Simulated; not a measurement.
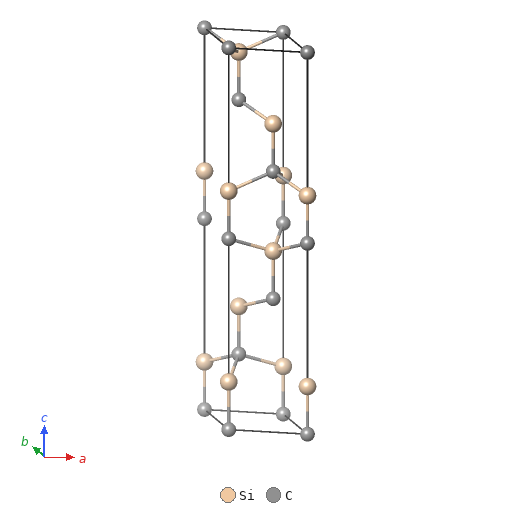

System: SiC, space group P6_3mc (No. 186). The picture shows the conventional cell.

The cell holds 12 atoms.

How it was computed, with an electronic-structure code: volume and cell lengths of one structure relaxed by several density functionals; plane waves with PAW datasets, Γ-centred k mesh. All runs: no spin polarisation.

occupations Gaussian; smearing width 0.02 eV.

The space group named is that of the starting cell.

Predict the volume by functional. The cases: PBEsol; PBE; PBE+D3(BJ).

PBE+D3(BJ) gives 10.277 Å³/atom, PBEsol 10.336 Å³/atom and PBE 10.498 Å³/atom.

```tsv
functional	volume (Å³/atom)	gap on the k mesh (eV)
PBEsol	10.336	1.920
PBE	10.498	2.031
PBE+D3(BJ)	10.277	2.026
```

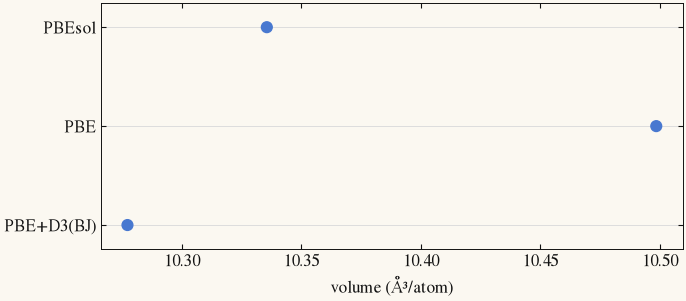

Cost: 3 of the runs behind this (inputs of 12 atoms) took 31 to 61 s of wall time each, on 2 threads of Intel Xeon Platinum 8488C (Sapphire Rapids). The hosts were shared with other jobs. The program was a development build.
